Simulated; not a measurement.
System: MgBr₂, space group P-3m1 (No. 164).

Input of the run:
```
crystal:
  lattice:
    - [3.5831109554, 0.0, 0.0]
    - [-1.7915554777, 3.1030651119, 0.0]
    - [0.0, 0.0, 5.6154960108]
  atoms:
    - { symbol: Mg, position: [0.0, 0.0, 0.0] }
    - { symbol: Br, position: [0.3333333333, 0.6666666667, 0.2679920552] }
    - { symbol: Br, position: [0.6666666667, 0.3333333333, 0.7320079448] }
basis:
  ecutwfc: 420
kpoints:
  mp_grid: { grid: [9, 9, 4] }
hamiltonian:
  xc: pbesol
scf:
  occupations: { method: fixed }
output:
  eigenvalues: true
phonons:
  method: dfpt
  dielectric: true
  rigid_motions: translations
  eigenvectors: true
```

Computed with an electronic-structure code: harmonic phonon frequencies at the zone centre with atoms at rest in the given cell, without the long-range term of polar modes, the three translations left out, imaginary frequencies are negative; plane waves with PAW datasets, Γ-centred k mesh. Level: PBEsol, no spin polarisation.

- wave cutoff: 420 eV
- k mesh: 9×9×4
- occupations: fixed
- pressure: 10 GPa
- phonon method: linear response

Describe the result: the zone-centre optical phonon frequencies (the three acoustic modes are left out).

No frequency is imaginary, so the structure is stable to these displacements (zone-boundary modes weren't tested here). The highest mode lies at 355.5 cm⁻¹ (without the field of polar modes). The optical modes lie at 125.5 (×2), 195.1, 268.5 (×2), 355.5 cm⁻¹.

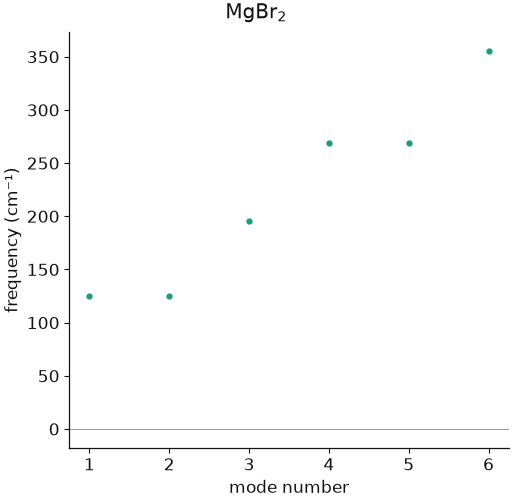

Limits of the calculation: response not fully shown to be converged on the k mesh; odd k mesh can miss points on the zone edge.

Time and hardware: the PBEsol phonon run behind this needed 85 s (wall time) on one thread (processor not recorded). The program was a development build.
